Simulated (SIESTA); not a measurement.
**MgB2: 7 runs along one coordinate**

System: MgB2 (P6/mmm, 3 atoms in the cell).
Method: Kohn-Sham DFT of a periodic cell, PBEsol, PseudoDojo 0.4 standard, converted to PSML, no spin polarisation (SIESTA 5.4.2).

The 7 runs differ only in the geometry, by an even scaling of the cell at fixed fractional positions. The structure derives from an entry of the Crystallography Open Database.

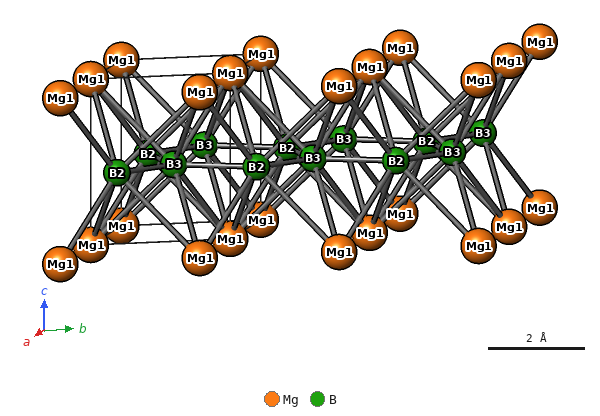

Figure 1. The structure of run 4 (ball-and-stick view of the cell of the calculation, repeated 2 × 3 × 1, seen slightly off an axis; atoms are numbered from 1 in the order of the input). An atom can appear more than once, as a periodic image.

**Input of run 4**
```
SystemName                      MgB2
SystemLabel                     MgB2
NumberOfSpecies                 2
NumberOfAtoms                   3
%block ChemicalSpeciesLabel
  1  12 Mg
  2   5 B
%endblock ChemicalSpeciesLabel

LatticeConstant                 1.0 Ang
%block LatticeVectors
     3.0850000000     0.0000000000     0.0000000000
    -1.5425000000     2.6716883707     0.0000000000
     0.0000000000     0.0000000000     3.5230000000
%endblock LatticeVectors
AtomicCoordinatesFormat         Fractional
%block AtomicCoordinatesAndAtomicSpecies
     0.0000000000     0.0000000000     0.0000000000  1  Mg
     0.6666666667     0.3333333333     0.5000000000  2  B
     0.3333333333     0.6666666667     0.5000000000  2  B
%endblock AtomicCoordinatesAndAtomicSpecies

%block kgrid.MonkhorstPack
   10   0   0  0.0
    0  10   0  0.0
    0   0   8  0.0
%endblock kgrid.MonkhorstPack
XC.Functional                   GGA
XC.Authors                      PBEsol
PAO.BasisSize                   DZP
PAO.EnergyShift                 0.003 Ry
Mesh.Cutoff                     800 Ry
OccupationFunction              FD
ElectronicTemperature           0.05 eV
MaxSCFIterations                120
SCF.MustConverge                false
SCF.Mixer.Method                Pulay
SCF.Mixer.Weight                0.25
SCF.Mixer.History               8
SCF.DM.Tolerance                5.0e-05
SCF.H.Tolerance                 1.0e-03 eV
WriteForces                     true
Charge.Mulliken                 end
%block PAO.Basis
  Mg 4
  n=2 0 2
    2.604 0.000
  n=3 0 2
    8.229 0.000
  n=2 1 2
    2.943 0.000
  n=3 1 1
    8.229
%endblock PAO.Basis
```

Command:
```bash
siesta < MgB2.fdf > MgB2.out 2>&1
```

Run 2 differs from it as follows:
```diff
-     3.0850000000     0.0000000000     0.0000000000
-    -1.5425000000     2.6716883707     0.0000000000
-     0.0000000000     0.0000000000     3.5230000000
+     3.0433056997     0.0000000000     0.0000000000
+    -1.5216528499     2.6355800475     0.0000000000
+     0.0000000000     0.0000000000     3.4753860551
```

**Results, with one run withheld**

| run | volume per atom (Å³) | free energy per atom, from the lowest run given (meV) | pressure (GPa) |
| --- | --- | --- | --- |
| 1 | 9.098 | 27.90 | 12.88 |
| 2 | 9.292 | ? | ? |
| 3 | 9.485 | 5.79 | 5.64 |
| 4 | 9.679 | 0.95 | 2.39 |
| 5 | 9.873 | 0.00 | −0.72 |
| 6 | 10.066 | 2.59 | −3.50 |
| 7 | 10.260 | 8.37 | −6.02 |

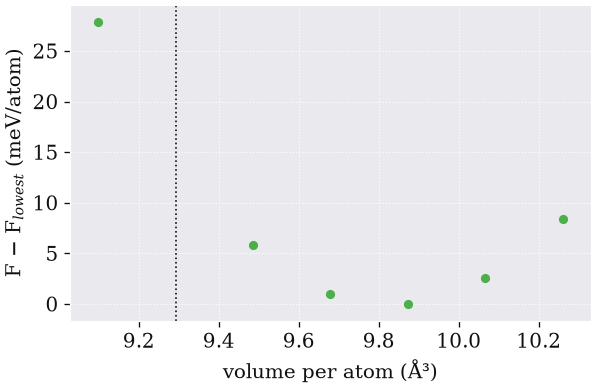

Figure 2. Free energy per atom of the runs given; the dotted line marks run 2.

Fit the runs given and predict run 2.

A cubic polynomial in V^(−2/3) (the Birch–Murnaghan form), fitted to the 6 runs given, misses them by at most 0.03 meV per atom. With x = V^(−2/3) − 0.21940 Å⁻², it reads F = 0.36209 + 624.89 x + 2.1605e+05 x² − 5.8912e+05 x³ (meV per atom). At run 2 it gives 14.60 meV per atom, and the run itself gives 14.67. The slope of the fit gives a pressure −dF/dV of 9.11 GPa there, and the run prints 9.11 GPa. The fit has its minimum at 9.827 Å³ per atom, where V d²F/dV² gives 150 GPa. Cell shape and fractional positions are held, so this is the stiffness under even scaling; the relaxed bulk modulus wasn't computed.

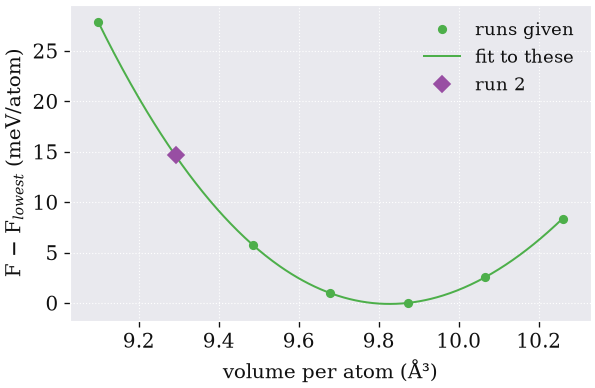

Figure 3. The fit and the withheld run.

**Some lines of the output (run 2)**
```
[...]
outcell: Cell volume (Ang**3)        :     27.8756
stepf: Fermi-Dirac step function
siesta: Etot    =     -1771.608127
siesta: FreeEng =     -1771.611531
        iscf     Eharris(eV)        E_KS(eV)     FreeEng(eV)     dDmax    Ef(eV) dHmax(eV)
siesta: E_KS(eV) =            -1773.1084
siesta: E_KS - E_eggbox =     -1773.1084
siesta: Etot    =     -1773.108409
siesta: FreeEng =     -1773.114598
siesta:         Fermi =      -6.843849
siesta: Cell volume =         27.875640 Ang**3
    Orbital volume contribution        =           3.014043 eV
```

Notes: Points of doubt noted for this run: mulliken charges mean little with such far-reaching orbitals. With a small basis of atomic orbitals these values can differ much from converged plane-wave results.

Time and hardware: 7 timed runs behind this (PBEsol single point; inputs of 3 atoms) needed 1.7 to 2.2 min of wall time each (median 1.9 min), on one thread of Arm Neoverse V1. The hosts were shared, so the times are rough.
